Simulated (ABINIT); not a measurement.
## Optical-spectrum calculation, with input and output: TiO₂ (part 2 of 2)

TiO₂ (I4₁/amd, 6 atoms in the cell); Kohn-Sham DFT of a periodic cell, LDA, PseudoDojo NC SR LDA v0.4.1 standard, no spin polarisation (ABINIT 10.8.3); cutoff 952.4 eV, 12×12×12 k-mesh, fixed occupations. The structure derives from an entry of the Crystallography Open Database.

Geometry of the input (Å; fractional positions):
```
-1.8921  1.8921  4.7573
1.8921  -1.8921  4.7573
1.8921  1.8921  -4.7573
Ti 0.7500  0.2500  0.5000
Ti 0.0000  0.0000  0.0000
O  0.7919  0.7919  0.0000
O  0.5419  0.0419  0.5000
O  0.9581  0.4581  0.5000
O  0.2081  0.2081  0.0000
```

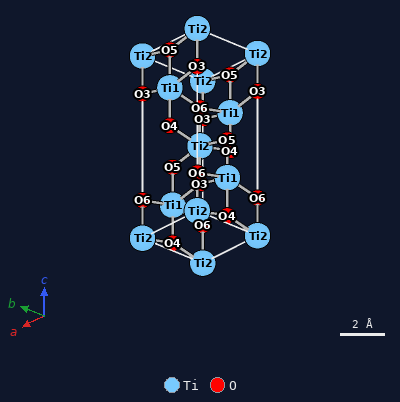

Fig. 1: The input geometry (ball-and-stick view of the cell 2 times as large as that of the calculation, set on its symmetry axes, seen at an oblique angle; atoms are numbered from 1 in the order of the input). An atom can appear more than once, as a periodic image.

### Log, continued
```
--- !ResultsGS
iteration_state: {dtset: 1, }
comment   : Summary of ground state results
lattice_vectors:
- [ -3.5755508,   3.5755508,   8.9899941, ]
- [  3.5755508,  -3.5755508,   8.9899941, ]
- [  3.5755508,   3.5755508,  -8.9899941, ]
lattice_lengths: [  10.31451,   10.31451,   10.31451, ]
lattice_angles: [139.435, 139.435,  58.713, ] # degrees, (23, 13, 12)
lattice_volume:   4.5973260E+02
convergence: {deltae: -2.927E-12, res2:  1.449E-13, residm:  4.776E-12, diffor: null, }
etotal    :  -1.85096802E+02
entropy   :   0.00000000E+00
fermie    :   1.36839986E-01
cartesian_stress_tensor: # hartree/bohr^3
- [  3.17029803E-04,   0.00000000E+00,   0.00000000E+00, ]
- [  0.00000000E+00,   3.17029803E-04,   0.00000000E+00, ]
- [  0.00000000E+00,   0.00000000E+00,   2.88243436E-04, ]
pressure_GPa:  -9.0450E+00
xred      :
- [  7.5000E-01,   2.5000E-01,   5.0000E-01, Ti]
- [  0.0000E+00,   0.0000E+00,   0.0000E+00, Ti]
- [  7.9190E-01,   7.9190E-01,  -1.2512E-18,  O]
- [  5.4190E-01,   4.1900E-02,   5.0000E-01,  O]
- [  9.5810E-01,   4.5810E-01,   5.0000E-01,  O]
- [  2.0810E-01,   2.0810E-01,  -3.2879E-19,  O]
cartesian_forces: # hartree/bohr
- [ -1.53140576E-19,  -8.58028627E-21,   1.44560290E-19, ]
- [ -1.53140576E-19,  -8.58028627E-21,   1.44560290E-19, ]
- [  1.80207479E-20,   1.62581038E-19,   2.67176038E-03, ]
- [  5.03183335E-19,   6.47743624E-19,   2.67176038E-03, ]
- [  5.78972516E-20,  -1.09858507E-18,  -2.67176038E-03, ]
- [ -2.72820182E-19,   3.05420976E-19,  -2.67176038E-03, ]
force_length_stats: {min:   2.10768438E-19, max:   2.67176038E-03, mean:   1.78117358E-03, }
...

 Integrated electronic density in atomic spheres:
 ------------------------------------------------
 Atom  Sphere_radius  Integrated_density
    1        2.00000          9.43846082
    2        2.00000          9.43846082
    3        2.00000          6.27525114
    4        2.00000          6.27525114
    5        2.00000          6.27525114
    6        2.00000          6.27525114
================================================================================

 ----iterations are completed or convergence reached----

 Mean square residual over all n,k,spin=   15.440E-16; max=  47.765E-13
 reduced coordinates (array xred) for    6 atoms
       0.750000000000      0.250000000000      0.500000000000
       0.000000000000      0.000000000000      0.000000000000
       0.791900000000      0.791900000000     -0.000000000000
       0.541900000000      0.041900000000      0.500000000000
       0.958100000000      0.458100000000      0.500000000000
       0.208100000000      0.208100000000     -0.000000000000
 rms dE/dt=  1.9612E-02; max dE/dt=  2.4019E-02; dE/dt below (all hartree)
    1       0.000000000000      0.000000000000     -0.000000000000
    2       0.000000000000     -0.000000000000     -0.000000000000
    3      -0.024019110021     -0.024019110021      0.024019110021
    4      -0.024019110021     -0.024019110021      0.024019110021
    5       0.024019110021      0.024019110021     -0.024019110021
    6       0.024019110021      0.024019110021     -0.024019110021

 cartesian coordinates (angstrom) at end:
    1      0.00000000000000     1.89210000000000     2.37865000000000
    2      0.00000000000000     0.00000000000000     0.00000000000000
    3      0.00000000000000    -0.00000000000000     7.53461174000000
    4     -0.00000000000000     1.89210000000000     0.39866174000000
    5      0.00000000000000     1.89210000000000     4.35863826000000
    6      0.00000000000000    -0.00000000000000     1.97998826000000

 cartesian forces (hartree/bohr) at end:
    1     -0.00000000000000    -0.00000000000000     0.00000000000000
    2     -0.00000000000000    -0.00000000000000     0.00000000000000
    3      0.00000000000000     0.00000000000000     0.00267176037681
    4      0.00000000000000     0.00000000000000     0.00267176037681
    5      0.00000000000000    -0.00000000000000    -0.00267176037681
    6     -0.00000000000000     0.00000000000000    -0.00267176037681
 frms,max,avg= 1.2594799E-03 2.6717604E-03   0.000E+00  0.000E+00  0.000E+00 h/b

 cartesian forces (eV/Angstrom) at end:
    1     -0.00000000000000    -0.00000000000000     0.00000000000000
    2     -0.00000000000000    -0.00000000000000     0.00000000000000
    3      0.00000000000000     0.00000000000000     0.13738744246994
    4      0.00000000000000     0.00000000000000     0.13738744246994
    5      0.00000000000000    -0.00000000000000    -0.13738744246994
    6     -0.00000000000000     0.00000000000000    -0.13738744246994
 frms,max,avg= 6.4765061E-02 1.3738744E-01   0.000E+00  0.000E+00  0.000E+00 e/A
 length scales=  1.889726125908  1.889726125908  1.889726125908 bohr
              =  1.000000000000  1.000000000000  1.000000000000 angstroms
 Fermi (or HOMO) energy (hartree) =   0.13684   Average Vxc (hartree)=  -0.42000
 Eigenvalues (hartree) for nkpt= 163  k points:
 kpt#   1, nband= 24, wtk=  0.00058, kpt=  0.0000  0.0000  0.0000 (reduced coord)
  -1.91148   -1.90909   -1.05974   -1.05052   -1.05052   -1.04774   -1.04774   -1.04452
  -0.50006   -0.46117   -0.45518   -0.44257   -0.00931   -0.00553   -0.00553    0.00902
   0.05896    0.05896    0.06131    0.10801    0.10801    0.10831    0.11917    0.11917
 prteigrs : prtvol=0 or 1, do not print more k-points.

--- !EnergyTerms
iteration_state     : {dtset: 1, }
comment             : Components of total free energy in Hartree
kinetic             :  8.99397209872157E+01
hartree             :  5.01333776950162E+01
xc                  : -3.36883491820818E+01
Ewald energy        : -1.22088434587365E+02
psp_core            :  5.72050176239306E+00
local_psp           : -1.65761117413207E+02
non_local_psp       : -9.35250085861873E+00
total_energy        : -1.85096801596648E+02
total_energy_eV     : -5.03674056114209E+03
band_energy         : -2.28129716127705E+01
...

 Cartesian components of stress tensor (hartree/bohr^3)
  sigma(1 1)=  3.17029803E-04  sigma(3 2)=  0.00000000E+00
  sigma(2 2)=  3.17029803E-04  sigma(3 1)=  0.00000000E+00
  sigma(3 3)=  2.88243436E-04  sigma(2 1)=  0.00000000E+00

-Cartesian components of stress tensor (GPa)         [Pressure= -9.0450E+00 GPa]
- sigma(1 1)=  9.32733884E+00  sigma(3 2)=  0.00000000E+00
- sigma(2 2)=  9.32733884E+00  sigma(3 1)=  0.00000000E+00
- sigma(3 3)=  8.48041467E+00  sigma(2 1)=  0.00000000E+00

================================================================================
== DATASET  2 ==================================================================

--- !DatasetInfo
iteration_state: {dtset: 2, }
dimensions: {natom: 6, nkpt: 163, mband: 34, nsppol: 1, nspinor: 1, nspden: 1, mpw: 4584, }
cutoff_energies: {ecut:  35.0, pawecutdg:  -1.0, }
electrons: {nelect:   4.80000000E+01, charge:   0.00000000E+00, occopt:   1.00000000E+00, tsmear:   1.00000000E-02, }
meta: {optdriver: 0, ionmov: 0, optcell: 0, iscf: -2, paral_kgb: 0, }
...

 mkfilename : getden/=0, take file _DEN from output of DATASET   1.

 Exchange-correlation functional for the present dataset will be:
  LDA: Perdew-Wang 92 LSD fit to Ceperley-Alder data - ixc=7
  J.P.Perdew and Y.Wang, PRB 45, 13244 (1992)

 Real(R)+Recip(G) space primitive vectors, cartesian coordinates (Bohr,Bohr^-1):
 R(1)= -3.5755508  3.5755508  8.9899941  G(1)=  0.0000000  0.1398386  0.0556174
 R(2)=  3.5755508 -3.5755508  8.9899941  G(2)=  0.1398386  0.0000000  0.0556174
 R(3)=  3.5755508  3.5755508 -8.9899941  G(3)=  0.1398386  0.1398386  0.0000000
 Unit cell volume ucvol=  4.5973260E+02 bohr^3
 Angles (23,13,12)=  1.39434593E+02  1.39434593E+02  5.87128032E+01 degrees

 getcut: wavevector=  0.0000  0.0000  0.0000  ngfft=  60  60  60
         ecut(hartree)=     35.000   => boxcut(ratio)=   2.18455
--------------------------------------------------------------------------------

================================================================================
 Non-SCF case, kpt    1 (  0.00000  0.00000  0.00000), residuals and eigenvalues=
  2.15E-13  2.67E-13  7.35E-13  5.99E-13  4.79E-13  5.99E-13  3.11E-13  1.11E-13
  9.80E-13  7.45E-13  5.94E-13  5.22E-13  8.23E-13  3.03E-13  8.77E-13  5.37E-13
  5.29E-13  3.05E-13  6.50E-13  6.48E-13  8.78E-13  8.57E-13  3.01E-13  3.17E-13
  2.50E-13  5.94E-13  6.27E-13  6.58E-13  9.74E-13  4.07E-13  1.16E-09  3.79E-09
  1.90E-10  4.34E-09
 -1.9115E+00 -1.9091E+00 -1.0597E+00 -1.0505E+00 -1.0505E+00 -1.0477E+00
 -1.0477E+00 -1.0445E+00 -5.0006E-01 -4.6117E-01 -4.5518E-01 -4.4257E-01
 -9.3146E-03 -5.5270E-03 -5.5270E-03  9.0218E-03  5.8957E-02  5.8957E-02
  6.1312E-02  1.0801E-01  1.0801E-01  1.0831E-01  1.1917E-01  1.1917E-01
  2.1197E-01  2.4050E-01  2.8235E-01  2.8235E-01  2.8396E-01  2.8396E-01
  3.2570E-01  3.3592E-01  3.3677E-01  3.6803E-01
 prteigrs : prtvol=0 or 1, do not print more k-points.

--- !ResultsGS
iteration_state: {dtset: 2, }
comment   : Summary of ground state results
lattice_vectors:
- [ -3.5755508,   3.5755508,   8.9899941, ]
- [  3.5755508,  -3.5755508,   8.9899941, ]
- [  3.5755508,   3.5755508,  -8.9899941, ]
lattice_lengths: [  10.31451,   10.31451,   10.31451, ]
lattice_angles: [139.435, 139.435,  58.713, ] # degrees, (23, 13, 12)
lattice_volume:   4.5973260E+02
convergence: {deltae:  0.000E+00, res2:  0.000E+00, residm:  1.000E-12, diffor:  0.000E+00, }
etotal    :  -1.85096802E+02
entropy   :   0.00000000E+00
fermie    :   1.36839986E-01
cartesian_stress_tensor: null
pressure_GPa: null
xred      :
- [  7.5000E-01,   2.5000E-01,   5.0000E-01, Ti]
- [  0.0000E+00,   0.0000E+00,   0.0000E+00, Ti]
- [  7.9190E-01,   7.9190E-01,  -1.2512E-18,  O]
- [  5.4190E-01,   4.1900E-02,   5.0000E-01,  O]
- [  9.5810E-01,   4.5810E-01,   5.0000E-01,  O]
- [  2.0810E-01,   2.0810E-01,  -3.2879E-19,  O]
cartesian_forces: null
force_length_stats: {min: null, max: null, mean: null, }
...

 Integrated electronic density in atomic spheres:
 ------------------------------------------------
 Atom  Sphere_radius  Integrated_density
    1        2.00000          9.43846082
    2        2.00000          9.43846082
    3        2.00000          6.27525114
    4        2.00000          6.27525114
    5        2.00000          6.27525114
    6        2.00000          6.27525114
================================================================================

 ----iterations are completed or convergence reached----

 Mean square residual over all n,k,spin=   51.187E-14; max=  10.000E-13
 reduced coordinates (array xred) for    6 atoms
       0.750000000000      0.250000000000      0.500000000000
       0.000000000000      0.000000000000      0.000000000000
       0.791900000000      0.791900000000     -0.000000000000
       0.541900000000      0.041900000000      0.500000000000
       0.958100000000      0.458100000000      0.500000000000
       0.208100000000      0.208100000000     -0.000000000000

 cartesian coordinates (angstrom) at end:
    1      0.00000000000000     1.89210000000000     2.37865000000000
    2      0.00000000000000     0.00000000000000     0.00000000000000
    3      0.00000000000000    -0.00000000000000     7.53461174000000
    4     -0.00000000000000     1.89210000000000     0.39866174000000
    5      0.00000000000000     1.89210000000000     4.35863826000000
    6      0.00000000000000    -0.00000000000000     1.97998826000000
 length scales=  1.889726125908  1.889726125908  1.889726125908 bohr
              =  1.000000000000  1.000000000000  1.000000000000 angstroms
 Eigenvalues (hartree) for nkpt= 163  k points:
 kpt#   1, nband= 34, wtk=  0.00058, kpt=  0.0000  0.0000  0.0000 (reduced coord)
  -1.91148   -1.90909   -1.05974   -1.05052   -1.05052   -1.04774   -1.04774   -1.04452
  -0.50006   -0.46117   -0.45518   -0.44257   -0.00931   -0.00553   -0.00553    0.00902
   0.05896    0.05896    0.06131    0.10801    0.10801    0.10831    0.11917    0.11917
   0.21197    0.24050    0.28235    0.28235    0.28396    0.28396    0.32570    0.33592
   0.33677    0.36803
 prteigrs : prtvol=0 or 1, do not print more k-points.

================================================================================
== DATASET  3 ==================================================================

--- !DatasetInfo
iteration_state: {dtset: 3, }
dimensions: {natom: 6, nkpt: 163, mband: 30, nsppol: 1, nspinor: 1, nspden: 1, mpw: 4584, }
cutoff_energies: {ecut:  35.0, pawecutdg:  -1.0, }
electrons: {nelect:   4.80000000E+01, charge:   0.00000000E+00, occopt:   1.00000000E+00, tsmear:   1.00000000E-02, }
meta: {optdriver: 8, wfk_task: 7, }
...

 mkfilename : getwfk/=0, take file _WFK from output of DATASET   2.

 Exchange-correlation functional for the present dataset will be:
  LDA: Perdew-Wang 92 LSD fit to Ceperley-Alder data - ixc=7
  J.P.Perdew and Y.Wang, PRB 45, 13244 (1992)

--------------------------------------------------------------------------------

 Computation of velocity matrix elements (DDK)

 Parameters extracted from the Abinit header:
    ecut:     35.0
    nkpt:    1728
    mband:   34
    nsppol:  1
    nspinor: 1
    useylm:  0
    inclvkb: 2
    bmin: 1, bmax: 34
    Computing diagonal and off-diagonal matrix elements
    Between band index bmin: 1, bmax: 34

== END DATASET(S) ==============================================================
================================================================================

 -outvars: echo values of variables after computation  --------
            acell      1.8897261259E+00  1.8897261259E+00  1.8897261259E+00 Bohr
           etotal1    -1.8509680160E+02
           etotal3     0.0000000000E+00
            fcart1    -1.5314057593E-19 -8.5802862652E-21  1.4456028966E-19
                      -1.5314057593E-19 -8.5802862657E-21  1.4456028966E-19
                       1.8020747917E-20  1.6258103758E-19  2.6717603768E-03
                       5.0318333450E-19  6.4774362417E-19  2.6717603768E-03
                       5.7897251623E-20 -1.0985850657E-18 -2.6717603768E-03
                      -2.7282018218E-19  3.0542097647E-19 -2.6717603768E-03
            fcart3     0.0000000000E+00  0.0000000000E+00  0.0000000000E+00
                       0.0000000000E+00  0.0000000000E+00  0.0000000000E+00
                       0.0000000000E+00  0.0000000000E+00  0.0000000000E+00
                       0.0000000000E+00  0.0000000000E+00  0.0000000000E+00
                       0.0000000000E+00  0.0000000000E+00  0.0000000000E+00
                       0.0000000000E+00  0.0000000000E+00  0.0000000000E+00
            rprim     -1.8921000000E+00  1.8921000000E+00  4.7573000000E+00
                       1.8921000000E+00 -1.8921000000E+00  4.7573000000E+00
                       1.8921000000E+00  1.8921000000E+00 -4.7573000000E+00
           strten1     3.1702980342E-04  3.1702980342E-04  2.8824343605E-04
                       0.0000000000E+00  0.0000000000E+00  0.0000000000E+00
           strten3     0.0000000000E+00  0.0000000000E+00  0.0000000000E+00
                       0.0000000000E+00  0.0000000000E+00  0.0000000000E+00
           xangst      1.1750094465E-16  1.8921000000E+00  2.3786500000E+00
                       0.0000000000E+00  0.0000000000E+00  0.0000000000E+00
                       7.8518526085E-17 -8.3253189295E-17  7.5346117400E+00
                      -2.4936590812E-17  1.8921000000E+00  3.9866174000E-01
                       1.1750094465E-16  1.8921000000E+00  4.3586382600E+00
                       2.0881547650E-17 -2.2125749461E-17  1.9799882600E+00
             xred      7.5000000000E-01  2.5000000000E-01  5.0000000000E-01
                       0.0000000000E+00  0.0000000000E+00  0.0000000000E+00
                       7.9190000000E-01  7.9190000000E-01 -1.2511662203E-18
                       5.4190000000E-01  4.1900000000E-02  5.0000000000E-01
                       9.5810000000E-01  4.5810000000E-01  5.0000000000E-01
                       2.0810000000E-01  2.0810000000E-01 -3.2878859761E-19
 Calculation completed.
```

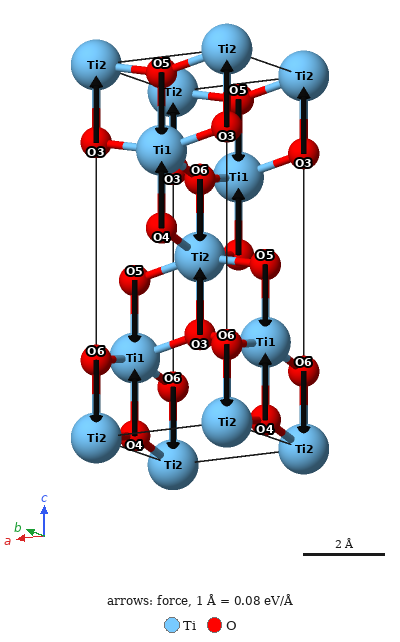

Fig. 2: Forces on the atoms as black arrows (ball-and-stick view of the cell 2 times as large as that of the calculation, set on its symmetry axes, seen at an oblique angle; atoms are numbered from 1 in the order of the input). The largest act on all 4 O atoms (0.14 eV/Å). The geometry is not a stationary point of this energy.

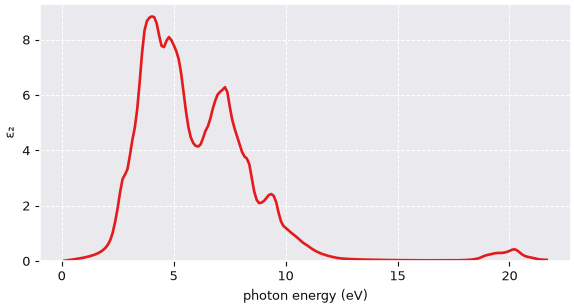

Fig. 3: Imaginary part of the dielectric function (first component that the program prints). The highest peak, 8.8, lies at 4.03 eV.

### Key numbers

```json
{"quantity": "outcome", "value": "converged"}
{"quantity": "space group (tolerance 0.01 Å)", "value": "I4₁/amd (141)"}
{"quantity": "electrons treated", "value": "48"}
{"quantity": "free energy", "value": "−5036.7406 eV"}
{"quantity": "Fermi energy", "value": "3.724 eV"}
{"quantity": "pressure", "value": "−9.05 GPa"}
{"quantity": "largest force (length of the vector)", "value": "0.137 eV/Å"}
```

### Remarks

Further notes kept with the run: Slow version without MPI-IO support. Processors send data to master. Points of doubt noted for this run: cutoff too low for stress. The cell is under a tension of 9.0 GPa at this level, so it is not at its volume of zero pressure.

Hardware used: 4 MPI ranks of Arm Neoverse V2. The host was shared with other jobs.
